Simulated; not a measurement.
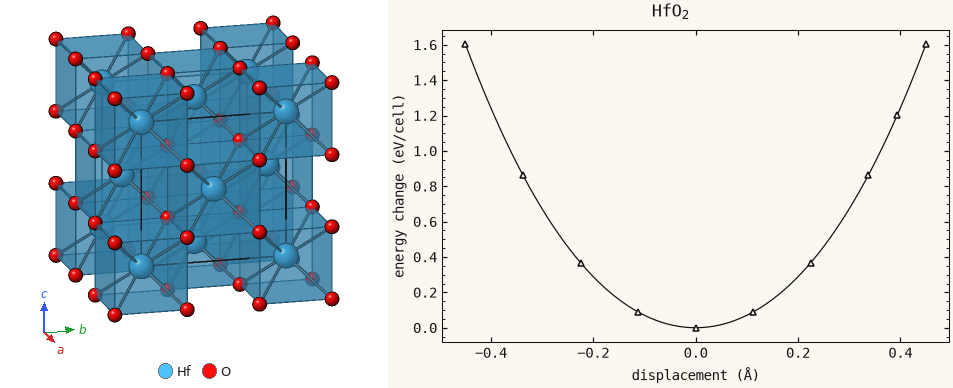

The picture above shows the energy change against displacement for HfO₂, space group Fm-3m (No. 225). The cell is drawn beside the plot.

The given structure:
```
CELL_PARAMETERS angstrom
5.09761 0.00000 0.00000
0.00000 -5.09761 0.00000
0.00000 0.00000 -5.09761
ATOMIC_POSITIONS crystal
Hf 0.00000 0.00000 0.00000
Hf 0.50000 0.50000 0.00000
Hf 0.50000 0.00000 0.50000
Hf 0.00000 0.50000 0.50000
O 0.25000 0.25000 0.25000
O 0.75000 0.75000 0.25000
O 0.75000 0.25000 0.75000
O 0.25000 0.75000 0.75000
O 0.75000 0.75000 0.75000
O 0.25000 0.25000 0.75000
O 0.25000 0.75000 0.25000
O 0.75000 0.25000 0.25000
```

How it was computed, with an electronic-structure code: one atom of a crystal moved along a line, all else fixed, by plane-wave density functional theory with PAW datasets, free energies less that of the undisturbed cell, pressure positive in compression; scalar-relativistic. Level: PBE, no spin polarisation.

- wave cutoff: 420 eV
- k mesh: 6×6×6
- occupations: Gaussian
- smearing width: 0.05 eV
- k shift: (0, 0, 0) (mesh steps)
- start: relaxed
- moved atom: 1
- direction: (1, 0, 0) (Cartesian unit vector)

The points at displacement −0.3375, −0.1125, 0.225 and 0.45 follow from computed ones by symmetry.

From this curve and the settings, what does the calculation give for the force along the direction (sum over moved atoms), pressure and gap on the k mesh at the same points?

The force along the direction (sum over moved atoms) falls from 7.7 eV/Å at displacement −0.4500 Å to −7.7 eV/Å at 0.4500 Å, and changes sign near 0.00 Å. The pressure goes from 6.112 GPa at displacement −0.4500 Å to 6.112 GPa at 0.4500 Å, not monotonically, with a low of −0.004 GPa at 0.0000 Å. The gap on the k mesh stays open and runs from 2.697 eV at displacement −0.4500 Å to 2.697 eV at 0.4500 Å, with its largest value, 3.746 eV, at 0.0000 Å.

```csv
displacement (Å),force along the direction (sum over moved atoms) (eV/Å),pressure (GPa),gap on the k mesh (eV)
-0.4500,7.7,6.112,2.697
-0.3375,5.5,3.443,3.053
-0.2250,3.4,1.524,3.379
-0.1125,1.6,0.376,3.638
0.0000,0.0,-0.004,3.746
0.1125,-1.6,0.376,3.638
0.2250,-3.4,1.524,3.379
0.3375,-5.5,3.443,3.053
0.3938,-6.6,4.688,2.878
0.4500,-7.7,6.112,2.697
```

Timing: 6 of the runs behind this (PBE single point; inputs of 12 atoms) took 18 to 61 s of wall time each (median 41 s), on one thread of Intel Xeon Platinum 8259CL (Skylake/Cascade Lake). Launch command: `dft run input.yaml --threads 1 --pin off --max-ram 2560MiB --backend cpu --events-out ev --progress --plain --runs-dir out`. The hosts were shared, and the program was a development build.
